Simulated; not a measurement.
Read the following structure.

```
CELL_PARAMETERS angstrom
5.51226 0.00000 0.00000
0.00000 5.51226 0.00000
0.00000 0.00000 3.24358
ATOMIC_POSITIONS crystal
Zn 0.18212 0.18212 0.50000
Zn 0.81788 0.81788 0.50000
Zn 0.68212 0.31788 0.00000
Zn 0.31788 0.68212 0.00000
O 0.81790 0.18210 0.50000
O 0.18210 0.81790 0.50000
O 0.68210 0.68210 0.00000
O 0.31790 0.31790 0.00000
```

Give a crystallographic description of this input.

Answer. The stoichiometry is ZnO. Symmetry: P4_2/mnm (No. 136), primitive tetragonal lattice. It has 8 atoms to the cell (4 Zn, 4 O). Zn bonds to four O in a distorted tetrahedral arrangement at 1.94 to 2.01 Å. O is linked to four Zn in a distorted tetrahedral arrangement at 1.94 to 2.01 Å. The bonds build a three-dimensional framework.

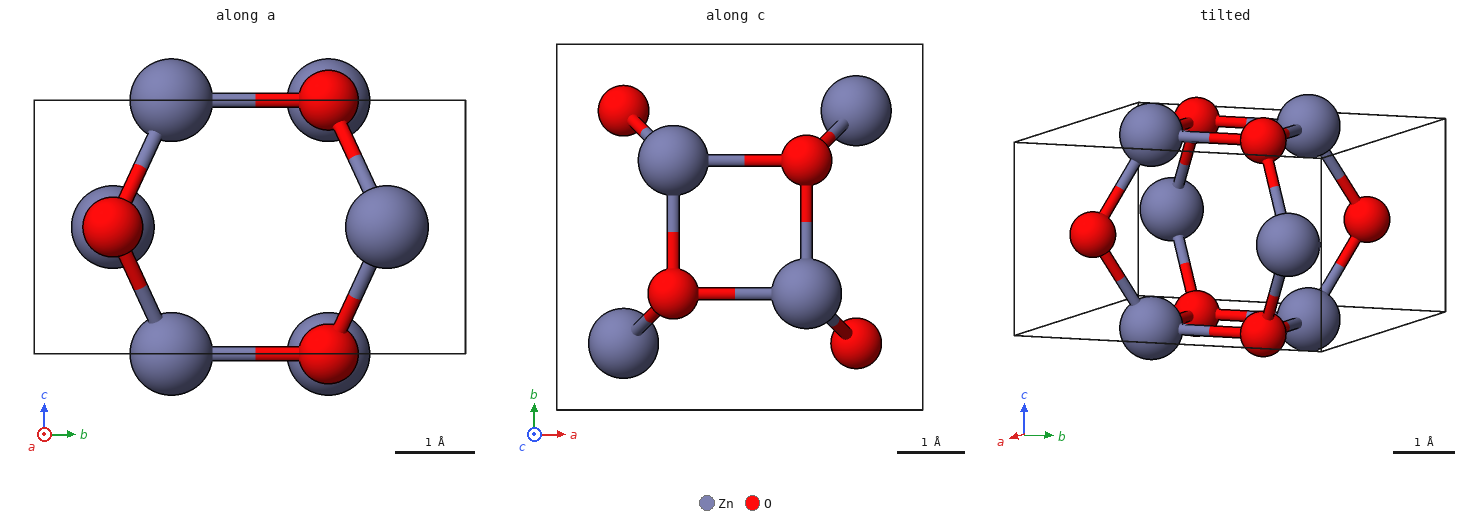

An orthographic ball-and-stick view of the structure, along the a axis, along the c axis and slightly off an axis. The wireframe shows the conventional unit cell. Colours: zinc blue, oxygen red.

The initial geometry was a structure listed in the Materials Project. This is the structure after a relaxation with the program, DFT, PBEsol, plane waves, PAW.

The PBEsol relaxation behind this (8 atoms in its input) took 6 s (wall time) on 4 threads of Arm Neoverse V2, with a peak memory of 0.47 GiB. The command was `dft run input.yaml --threads 4 --pin off --max-ram 4608MiB --backend cpu --events-out ev --progress --plain --runs-dir out`. The host was shared, and the program was a development build.
